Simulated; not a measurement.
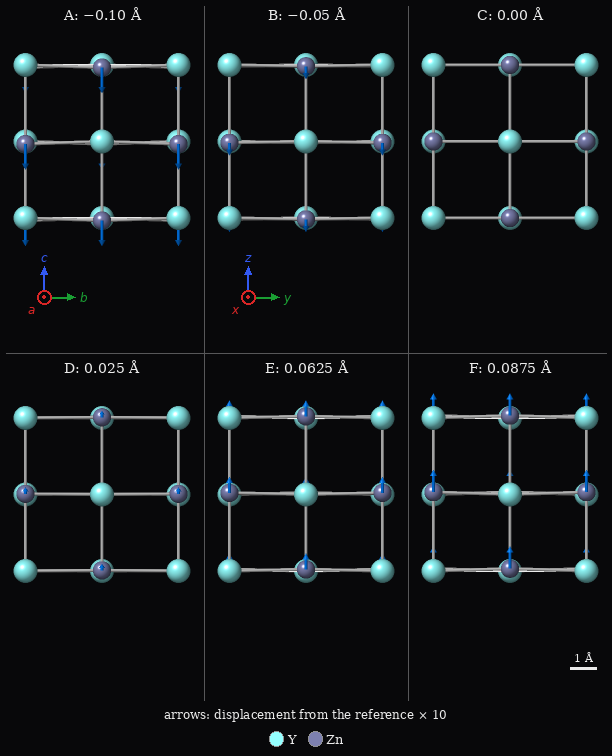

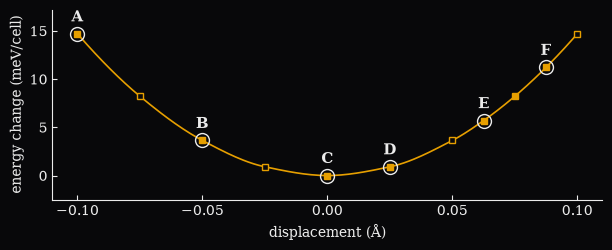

Solid YZn (Fm-3m): the whole Zn sublattice is shifted rigidly, along Cartesian [0 0 1], all else fixed. The lettered frames are marked on the plot. Hollow markers are points alike by symmetry, not computed again. The picture is a ball-and-stick view of the conventional cell (4 times the calculation's cell), seen along the a axis. Blue arrows: displacements from the reference. Lengths and directions refer to the drawn axes.

All numbers below come from an electronic-structure code, DFT PBEsol, scalar-relativistic, plane waves, PAW. Set-up: plane-wave cutoff 420 eV; k-point mesh 14 × 14 × 14; occupations gaussian; smearing width 0.15 eV; no spin polarisation. Energies (free energies at the smearing named) are counted from the cell as listed in its source, which wasn't relaxed.

**Read off the main features of the energy profile.**

Of the computed points the lowest is at the displacement 0.00 Å, 0.0 meV/cell. At the ends of the scan the energy is 14.7 meV/cell (−0.10 Å) and 14.7 meV/cell (0.10 Å). A fit over the points gives a curvature at zero of about 2.9 eV/Å² per cell. The well is symmetric. At the highest point the shortest interatomic distance is 2.86 Å, against 2.96 Å in the reference. The distortion takes the space group from Fm-3m to I4mm.

Run times: 7 of the runs behind this (PBEsol single point; inputs of 2 atoms) took 3.7 to 13 s of wall time each (median 12 s), on one thread (processor not recorded). The program was a development build.
